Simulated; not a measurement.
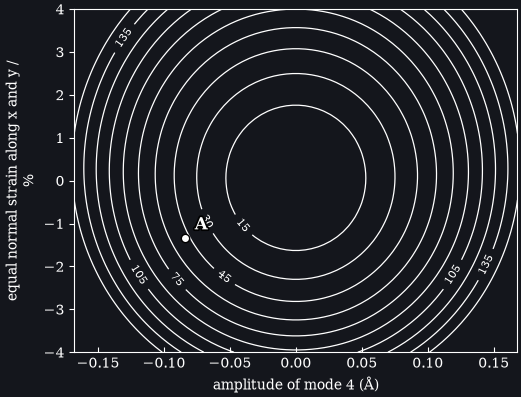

TiAl (P4/mmm, No. 123; 2 atoms in the cell). The energy is mapped over a normal mode and a strain (zone-centre modes of the 2-atom cell of this scan) (x along [1 0 0], y along [0 1 0], z along [0 0 1] of the conventional cell). The first coordinate is: amplitude of mode 4 (262 cm⁻¹), largest displacement in the unstrained cell; the second: equal normal strain along x and y. Nothing is relaxed (the pattern is fixed in fractional coordinates). Grid: 9 × 7 points; 35 points were computed and 28 follow by symmetry. Points are written as (first, second). All energies are given in meV per cell relative to the lowest grid point. Computed with an electronic-structure code, DFT PBE, scalar-relativistic, plane waves, PAW. Settings: cutoff 520 eV, k-mesh 16×16×12 in the order of the run's cell vectors, gaussian smearing 0.15 eV, no spin polarisation.

In the figure: contour lines labelled in meV (none above 150), the point A. Between grid points the surface is interpolated.

Which way does the force act at A, and how strong is it?

Answer. A, at (−0.084 Å, −1.33 %), is not a stationary point. The computed force is 910 meV for each Å towards larger values of the first coordinate and 15 meV for each 1 % towards larger values of the second coordinate.

PAW datasets: the set soft_1.

Run time: the run behind this (2 atoms in its input) needed 6.7 min of wall time on one thread of Intel Xeon 6975P-C (Granite Rapids). The command was `dft run input.yaml --threads 1 --pin off --max-ram 2048MiB --backend cpu --events-out ev --progress --plain --runs-dir out`. The host was shared, and the program was a development build.
